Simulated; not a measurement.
System: AlGaP₂, space group P-4m2 (No. 115).

The given structure:
```
CELL_PARAMETERS angstrom
3.89608 0.00000 0.00000
0.00000 3.89608 0.00000
0.00000 0.00000 5.50200
ATOMIC_POSITIONS crystal
Al 0.50000 0.50000 0.50000
Ga 0.00000 0.00000 0.00000
P 0.00000 0.50000 0.25116
P 0.50000 0.00000 0.74884
```

Method: deformation of a crystal at fixed volume, lengths along the axis scaled against those across it, fractional coordinates fixed, by plane-wave density functional theory with PAW datasets, free energies less that of the undisturbed cell, pressure positive in compression; scalar-relativistic. Level: PBE, no spin polarisation.

wave cutoff 420 eV; k mesh 8×8×6; occupations Gaussian; smearing width 0.05 eV; k shift (0, 0, 0) (mesh steps); start relaxed; path tetragonal; axis direction (0, 0, 1) (Cartesian unit vector).

What does the calculation give for the energy change, pressure and gap on the k mesh against relative axial ratio? The relative axial ratio takes the values 0.80, 0.85, 0.92, 0.96, 1.00, 1.05, 1.10, 1.20, 1.30.

The energy change is 111 meV/atom at relative axial ratio 0.80 and 272 meV/atom at 1.30; the lowest computed point is at relative axial ratio 1.00 (0 meV/atom), in a single well. The pressure goes from −1.429 GPa at relative axial ratio 0.80 to −1.052 GPa at 1.30, not monotonically, with a high of 0.027 GPa at 1.00. The gap on the k mesh is zero at relative axial ratio 1.30 and open elsewhere, at most 1.668 eV at 1.00.

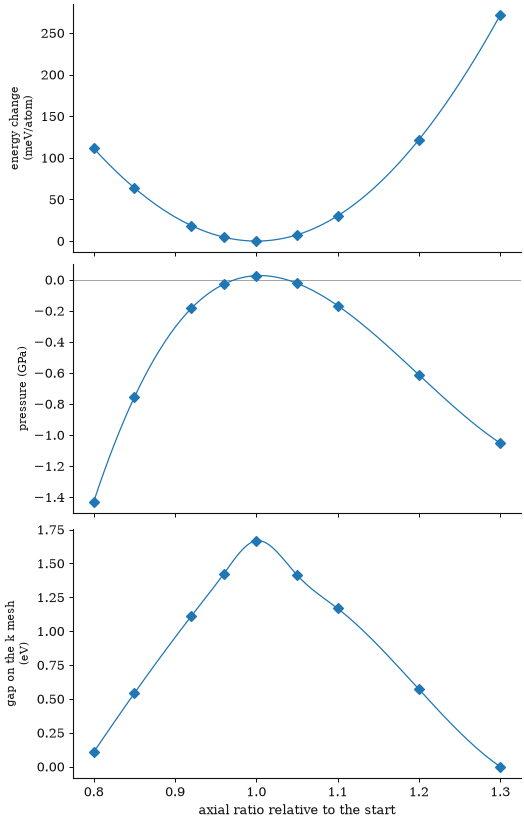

Limits of the calculation: gap closes along the scan on a mesh chosen for the insulator; the atomic fractions, and in a volume scan the shape, are frozen while scaling, which makes layered, chain and framework solids too stiff.

Timing: 9 of the runs behind this (PBE single point; inputs of 4 atoms) took 8 to 10 s of wall time each (median 9 s), on one thread of Arm Neoverse V2. Launch command: `dft run input.yaml --threads 1 --pin off --max-ram 2560MiB --backend cpu --events-out ev --progress --plain --runs-dir out`. The hosts were shared, and the program was a development build.
